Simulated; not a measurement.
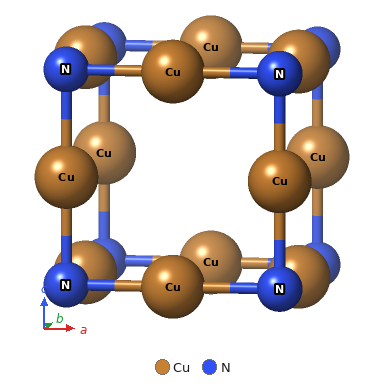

System: Cu₃N, space group Pm-3m (No. 221). The picture shows the conventional cell.

Starting cell:
```
CELL_PARAMETERS angstrom
3.82700 0.00000 0.00000
0.00000 3.82700 0.00000
0.00000 0.00000 3.82700
ATOMIC_POSITIONS crystal
Cu 0.50000 0.00000 0.00000
Cu 0.00000 0.50000 0.00000
Cu 0.00000 0.00000 0.50000
N 0.00000 0.00000 0.00000
```

Input of one of the runs behind the figure:
```
crystal:
  lattice:
    - [3.749386884, 0.0, 0.0]
    - [0.0, 3.749386884, 0.0]
    - [0.0, 0.0, 3.749386884]
  atoms:
    - { symbol: Cu, position: [0.5, 0.0, 0.0] }
    - { symbol: Cu, position: [0.0, 0.5, 0.0] }
    - { symbol: Cu, position: [0.0, 0.0, 0.5] }
    - { symbol: "N", position: [0.0, 0.0, 0.0] }
basis:
  ecutwfc: 420
kpoints:
  mp_grid: { grid: [10, 10, 10] }
hamiltonian:
  xc: pbe
scf:
  occupations: { method: gaussian, width: 0.01 }
output:
  forces: true
  stress: true
  eigenvalues: true
relax:
  adjacent_minimum: "off"
  f_tol: 0.008
  max_steps: 50
  cell: { stress_tol: 0.08, p_target: 8.0 }
```

Launched with:
```bash
dft run input.yaml --threads 1 --pin off --max-ram 2560MiB --backend cpu --events-out ev --progress --plain --runs-dir out
```

Computed with an electronic-structure code: volume, enthalpy and cell of a crystal along a series of hydrostatic pressures at zero temperature, keeping its symmetry; changes are against the given cell; the k mesh follows the cell and the gap; plane waves with PAW datasets, Γ-centred k mesh; energies extrapolated to zero smearing. Level: PBE, no spin polarisation.

wave cutoff 420 eV; occupations Gaussian; k mesh at zero pressure 10×10×10; smearing width at zero pressure 0.01 eV.

The change of b equals the change of a; the change of c equals the change of a.

What does the calculation give for the volume change, change of a and enthalpy change against applied pressure? The applied pressure takes the values −3, 0, 3, 8, 15, 30, 60 GPa.

The volume change falls from 2.86 % at applied pressure −3 GPa to −23.90 % at 60 GPa. The change of a falls from 0.94 % at applied pressure −3 GPa to −8.70 % at 60 GPa. The enthalpy change rises from −0.27 eV/atom at applied pressure −3 GPa to 4.48 eV/atom at 60 GPa.

| applied pressure (GPa) | volume change (%) | change of a (%) | enthalpy change (eV/atom) |
| --- | --- | --- | --- |
| −3 | 2.86 | 0.94 | −0.27 |
| 0 | 0.00 | 0.00 | 0.00 |
| 3 | −2.38 | −0.80 | 0.26 |
| 8 | −5.76 | −1.96 | 0.68 |
| 15 | −9.68 | −3.34 | 1.24 |
| 30 | −15.87 | −5.60 | 2.38 |
| 60 | −23.90 | −8.70 | 4.48 |

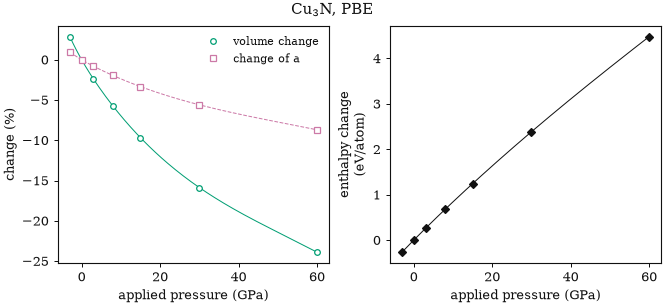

Keep in mind: a crossing between the sampled k points may be missed.

Run times: 7 timed runs behind this (inputs of 4 atoms) took 19 to 35 s of wall time each (median 27 s), on one thread of Arm Neoverse V2. Among them: PBE cell relaxation, 26 s. The hosts were shared, so the times are rough. The program was a development build.
